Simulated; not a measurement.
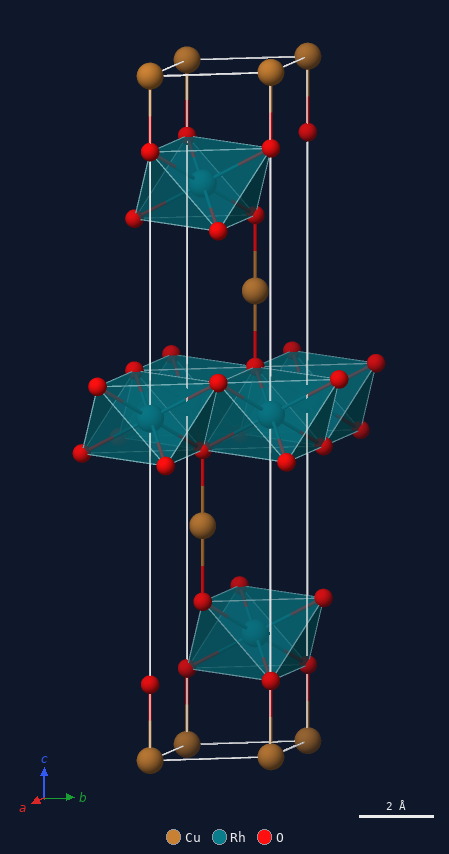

Shown here is a polyhedral view of the crystal, taken slightly off an axis. The conventional unit cell is outlined; an atom on or near a face, edge or corner is repeated at each equivalent position. Some neighbours outside the box are added.

Cell: a = 3.356 Å, b = 3.356 Å, c = 18.734 Å, α = 90.00°, β = 90.00°, γ = 120.00°.

Contacts drawn as bonds: Cu–O up to 2.57 Å, O–Rh up to 2.70 Å (cut-off distances).

The composition is CuRhO2.

**Give the crystal system and centring.**

Rhombohedral (trigonal R) lattice; the crystal system is trigonal.

**Determine the space group.**

R-3m (No. 166), with Cu on 3a, Rh on 3b and O on 6c.

**To which atoms is each O bonded?**

Three Rh and one Cu in a distorted tetrahedral arrangement (about 2.2 Å to Rh, 2.1 Å to Cu).

**What is Rh bonded to?**

Each Rh has six O in a distorted octahedral arrangement at about 2.2 Å.

**What is the topology of the bonding, in broad terms?**

The bonds build a three-dimensional framework.

**State the type of polyhedra and their mode of sharing.**

The polyhedra are RhO6 octahedra; they share edges.

The model was built from a structure as deposited in the Crystallography Open Database. Earlier steps of the study may have refined or changed the cell and positions. It was run through an electronic-structure code as a DFT input.

At this level of theory the cell isn't at rest (stretched, at -23 GPa), so its distances can differ from those at equilibrium, the more so the softer the solid.

Time and hardware: the PBE single point behind this (4 atoms in its input) needed 68 s on one thread of Arm Neoverse V2, with a peak memory of 0.72 GiB. Launch command: `dft run input.yaml --threads 1 --pin off --max-ram 2560MiB --backend cpu --events-out ev --progress --plain --runs-dir out`. The host was shared, and the program was a development build.
